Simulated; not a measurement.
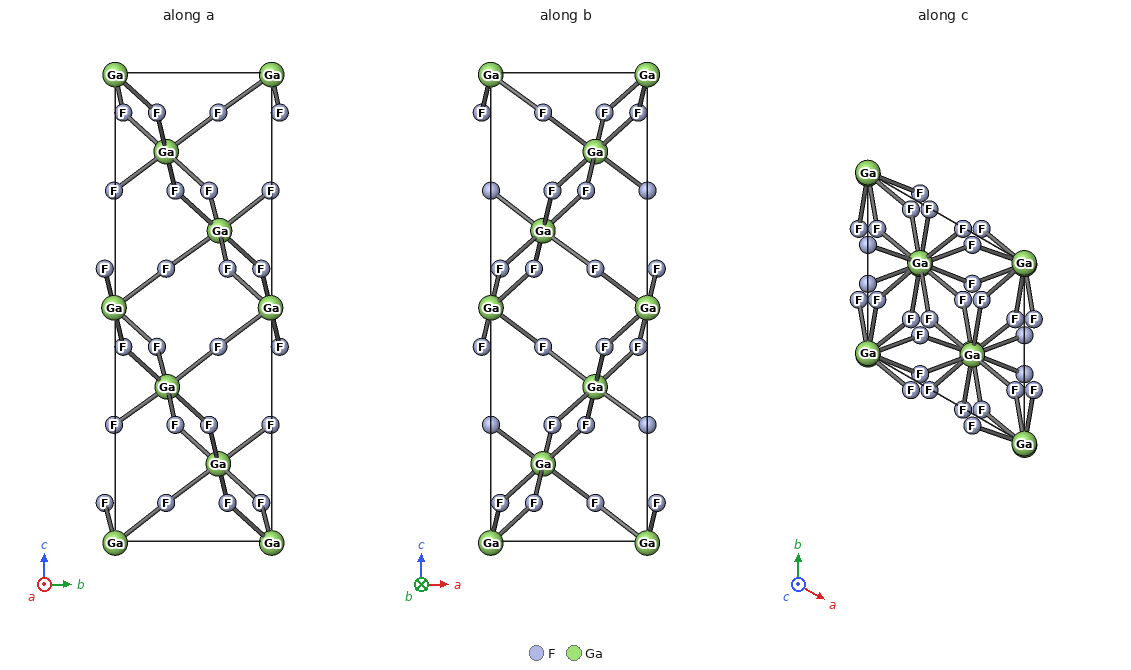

Ball-and-stick drawing of the structure, looking along the a axis, along the b axis and along the c axis. The drawn cell (a repeat of the simulation cell) is outlined; an atom on or near a face, edge or corner is repeated at each equivalent position.

Cell parameters: a = 5.012 Å, b = 5.012 Å, c = 12.990 Å, α = 90.00°, β = 90.00°, γ = 120.00°.

Bond cut-offs: F–Ga up to 2.33 Å (cut-off distances).

The composition is GaF3.

> Which atoms are bonded to Ga?

Six F in an octahedral arrangement at about 1.8 to 1.9 Å.

> What is F bonded to?

Each F has two Ga in a bent arrangement at about 1.8 to 1.9 Å.

> How far does the bonding extend?

The bonds build a three-dimensional framework.

The model was built from a measured structure from the Crystallography Open Database. The cell was then strained or its atoms displaced on purpose. It went into a calculation with the program.

At this level of theory the cell isn't at rest (force components up to 0.6 eV/Å), so its distances can differ from those at equilibrium, the more so the softer the solid.

Cost: the PBEsol single point behind this (8 atoms in its input) needed 55 s on 2 threads (processor not recorded). Command: `dft run input.yaml --threads 2 --pin off --max-ram 2560MiB --backend cpu --events-out ev --progress --plain --runs-dir out`. The program was a development build.
